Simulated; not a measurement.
Run report: C₃₂N, nudged elastic band (part 5 of 5)

The same run, continued: C₃₂N (defect cell, 33 atoms in the cell); DFT PBE+D3(BJ), scalar-relativistic, plane waves, PAW, spin-polarised; cutoff 420 eV, 2×2×2 k-mesh, Gaussian smearing of 0.02 eV, collinear spins. The structure derives from a Materials Project entry. It belongs to a series of runs on one base structure; here: climbing-image band for the jump of N by 1.09 A.

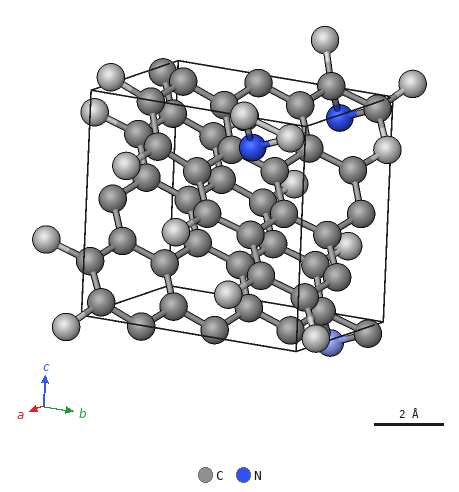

Fig. 1: The starting structure (ball-and-stick view of the cell of the calculation, seen slightly off an axis; neighbours outside the cell are drawn fainter). An atom can appear more than once, as a periodic image.

The last band as extended XYZ, continued:
```
33
Lattice="5.6710 0.0000 -3.4027 -2.8677 -4.9298 -3.3595 -2.8677 4.9298 -3.3595" Properties=species:S:1:pos:R:3:forces:R:3 image=6 energy=-8413.56081
C     0.7072    2.4640   -3.4016    0.0002  -0.0016   0.0006
C    -0.0360   -1.2415   -6.5522    0.0009   0.0000  -0.0005
C     2.1021   -0.0068   -6.5541    0.0002   0.0003  -0.0014
C     0.6892    0.0035   -3.3724    0.0010   0.0001  -0.0001
C    -1.4477    1.2210   -3.3784    0.0009  -0.0006   0.0003
C     2.8196    1.2318   -3.3808   -0.0009  -0.0006  -0.0005
C     2.0929   -2.4619   -6.6736    0.0002  -0.0022   0.0016
C     0.6957   -2.4620   -3.3832   -0.0005  -0.0008   0.0001
C    -1.4385   -1.2267   -3.3506    0.0013   0.0004  -0.0008
C     2.8204   -1.2338   -3.3969    0.0010  -0.0002   0.0009
C     4.9051    0.0066   -3.5277    0.0018   0.0002  -0.0002
C    -2.1616   -0.0092   -6.7375    0.0021  -0.0001   0.0001
C    -1.4233   -3.6495   -3.4871    0.0012  -0.0005  -0.0003
C    -0.0368    1.2286   -6.6362    0.0006  -0.0002  -0.0015
C     2.0966    2.4524   -6.7485   -0.0014   0.0007  -0.0001
C    -1.4170    3.6657   -3.2581    0.0018  -0.0076  -0.0018
C    -0.7439   -2.4648   -6.6784    0.0001   0.0008   0.0002
C     1.3936   -1.2477   -6.5005   -0.0014   0.0018  -0.0037
C    -2.1565   -0.0055   -3.2870   -0.0014   0.0005   0.0003
C     2.1129   -0.0004   -3.3946   -0.0008   0.0008   0.0015
C    -0.0171    1.2284   -3.3915    0.0000   0.0003   0.0001
C     1.3658   -3.6934   -6.7920    0.0005   0.0010  -0.0010
C    -2.1499   -2.4495   -3.3909   -0.0007   0.0001  -0.0009
C    -0.7511    2.4617   -6.7117    0.0007   0.0002  -0.0002
C    -0.0184   -1.2312   -3.3785   -0.0010   0.0000   0.0018
C     1.3730    3.7039   -6.8089   -0.0007  -0.0020   0.0000
C    -5.0547    0.0486   -6.6845   -0.0028   0.0035   0.0053
C    -0.7447   -0.0047   -6.6210   -0.0020   0.0002  -0.0007
C    -2.8885    1.2405   -6.7838   -0.0001   0.0007   0.0002
C     1.3858    1.2262   -6.6260   -0.0002  -0.0002   0.0001
C    -2.1720    2.4235   -3.3972    0.0004   0.0027   0.0016
C    -2.8361   -1.2383   -6.7847   -0.0022   0.0028   0.0021
N     0.9815   -0.5435   -8.8280    0.0013  -0.0004  -0.0030
```

Results in brief:

| quantity | value |
| --- | --- |
| outcome | converged |
| highest image above the start | 0.736 eV |
| highest image above the end | 0.736 eV |
| electrons treated | 133 |
| wall time | 13 min (CPU time 42 min) |
| peak memory | 1.6 GiB |

Whether the highest image is a saddle point, and of what order, was not checked.
